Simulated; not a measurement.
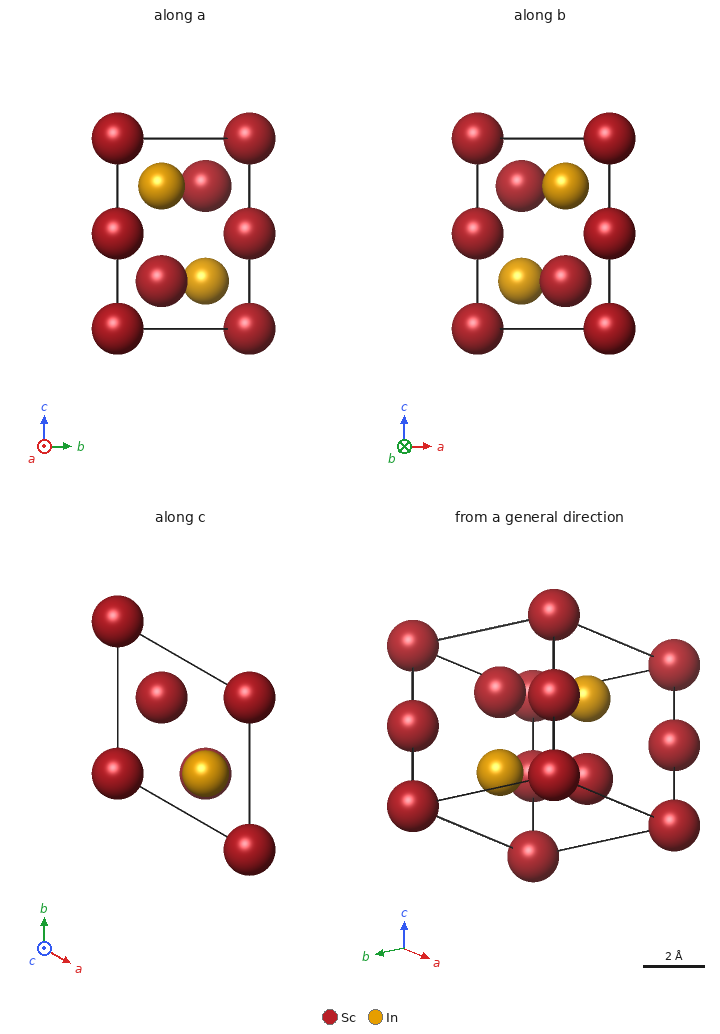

Spheres-only drawing of the structure, looking along the a axis, along the b axis, along the c axis and from a general direction. The conventional unit cell is outlined; an atom on or near a face, edge or corner is repeated at each equivalent position.

The cell is given by a = 5.043 Å, b = 5.043 Å, c = 6.302 Å, α = 90.00°, β = 90.00°, γ = 120.00°.

Q: Find the formula by counting the atoms in the cell.

A: Sc2In. The cell holds 4 Sc, 2 In, counting shared atoms by their share.

Q: Which space group does it belong to?

A: P6_3/mmc (No. 194), with Sc on 2a, Sc on 2d and In on 2c.

Q: Which textbook structure type do you recognise?

A: Ni₂In type.

The cell started as a structure listed in the Materials Project. Earlier steps of the study may have refined or changed the cell and positions. The program was used for an electronic-structure calculation on it.

Time and hardware: the PBE single point behind this (6 atoms in its input) took 3.5 s on one thread of Intel Xeon 6975P-C (Granite Rapids), with a peak memory of 0.5 GiB. The host was shared, and the program was a development build.
